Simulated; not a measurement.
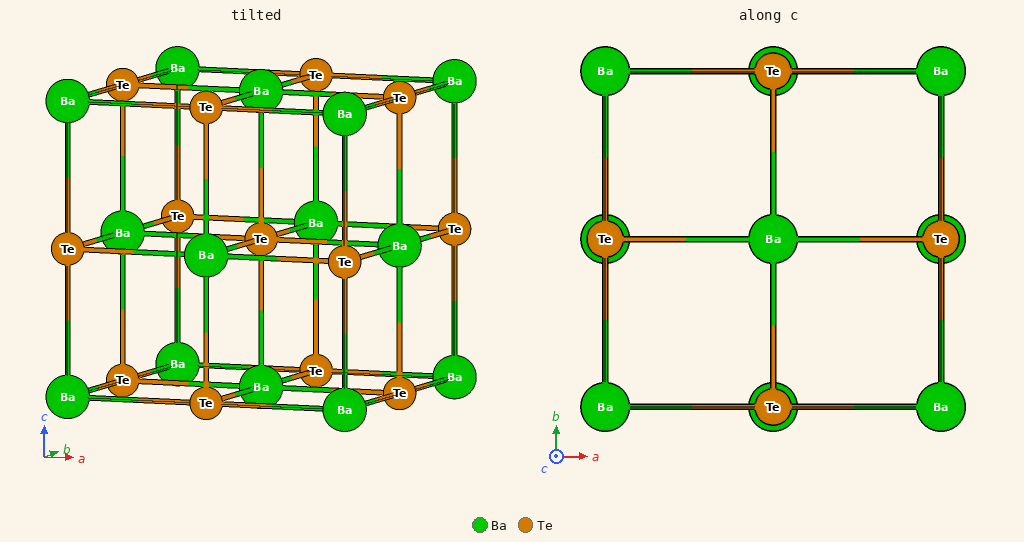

The image is a ball-and-stick drawing of a crystal, viewed slightly off an axis and along the c axis. The conventional unit cell is drawn as a box. Cell: a = 6.76 Å, b = 6.76 Å, c = 6.76 Å, α = 90.00°, β = 90.00°, γ = 90.00°.

This is a structure as deposited in the Crystallography Open Database, scaled to 97.4 % of the listed volume, not relaxed. A calculation with the program used it as input.

Summary of the structure:

It has the composition BaTe. The atoms follow space group Fm-3m (No. 225); the Bravais lattice is face-centred cubic. It belongs to the family called rock salt (NaCl type). It has 8 atoms to the cell (4 Ba, 4 Te). Each Ba atom is coordinated by six Te in an octahedral arrangement at about 3.4 Å. Te bonds to six Ba in an octahedral arrangement at about 3.4 Å. The bonds build a three-dimensional framework.

Calculation details: DFT, PAW plane waves, PBE, spin-orbit; 420 eV cutoff, k-points about 0.23 Å⁻¹ apart, Fermi-Dirac smearing of 0.019 eV, no moments seeded, so the run stays non-magnetic, spinor wavefunctions.

Does it come out as a metal, or with a gap?

A semiconductor at this level, with a gap of 1.13 eV on the k-mesh.

Give the Bader charge of each element.

Ba +1.30 e; Te -1.30 e.

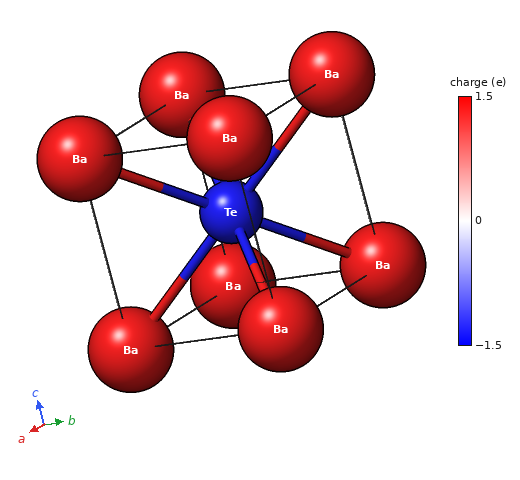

The atoms coloured by those charges. The run's cell of 2 atoms is drawn, so axes and origin can differ from the first picture.

Is the structure in equilibrium?

No. All forces vanish to within 0.01 eV/Å. The pressure is 5.0 GPa, so the cell would expand.

Cost: the run behind this (2 atoms in its input) took 20 s of wall time on 2 threads (processor not recorded). The program was a development build.
